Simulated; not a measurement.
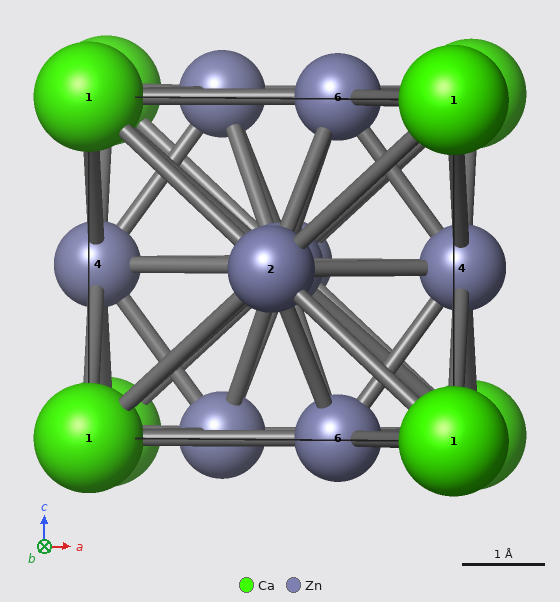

This is a crystal of CaZn5 (set up in P6/mmm) in its unrelaxed database cell. Style: ball-and-stick. Shown: the cell of the calculation, from a free direction.

The calculation used DFT PBEsol, scalar-relativistic, plane waves, PAW. Set-up: plane-wave cutoff 420 eV; k-point mesh 9 × 9 × 8; occupations gaussian; smearing width 0.1 eV; no spin polarisation.

Change: The cell is strained by +1.2 % along c and −1.8 % across it (volume −2.5 %), the atoms keeping their fractional coordinates. No relaxation follows.

What does the calculation give for the changed structure?

The energy rises by 3.3 meV per atom. The pressure goes from −1.4 to 0.2 GPa. The principal stresses (compression positive) are −2.5 GPa along c and 1.5 GPa across it. All forces vanish by symmetry. Among the bonded contacts that change: Ca–Zn 3.064 → 3.008 Å, Zn–Zn 2.654 → 2.605 Å, Ca–Zn 3.382 → 3.360 Å. The space group stays P6/mmm (No. 191).

The changed structure in the same view:

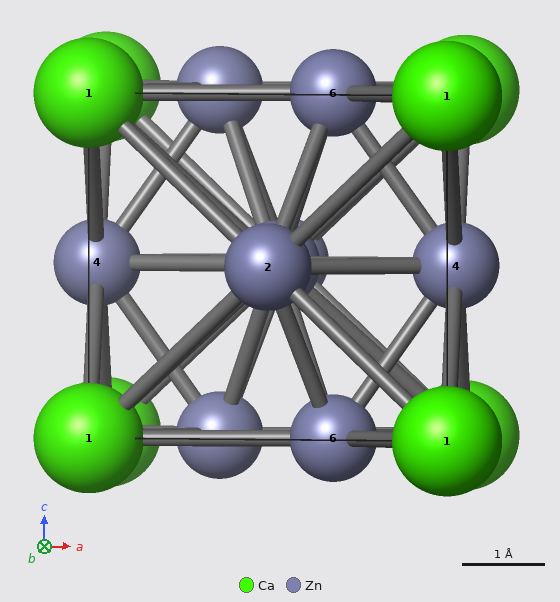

Run times: of two timed runs behind this (PBEsol single point; inputs of 6 atoms), the shorter took 33 s of wall time and the longer 41 s, on one thread (processor not recorded). The program was a development build.
